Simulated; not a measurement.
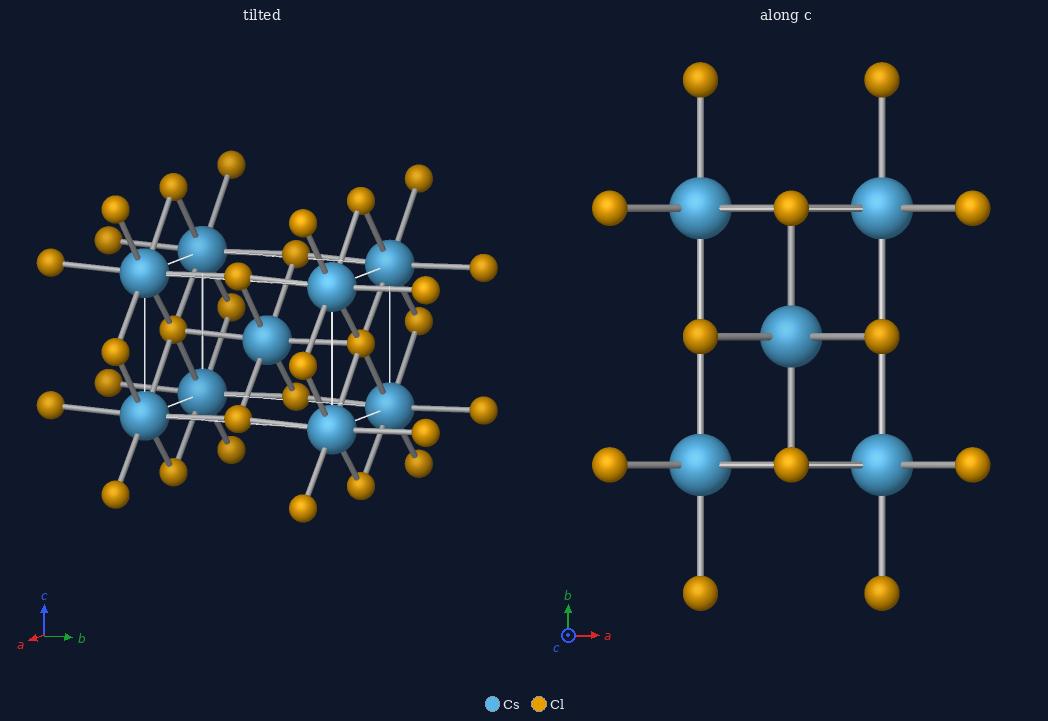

The structure above is drawn in ball-and-stick style and viewed slightly off an axis and along the c axis. Lines trace the edges of the conventional unit cell. Some neighbours outside the box are added.

The compound is CsCl. The atoms follow space group Imm2 (No. 44); the Bravais lattice is body-centred orthorhombic. With Z = 2, the cell contains 2 Cs, 2 Cl. Cs is linked to six Cl in an octahedral arrangement. The neighbours of Cl are six Cs in an octahedral arrangement. The bonds build a three-dimensional framework.

The cell started as a structure as deposited in the Crystallography Open Database. The cell was then strained or its atoms displaced on purpose. It went into a calculation with the program.

Timing: the LDA single point behind this (2 atoms in its input) needed 11 s of wall time on one thread of Arm Neoverse N1, with a peak memory of 0.35 GiB. The host was shared, so the time is rough. The program was a development build.
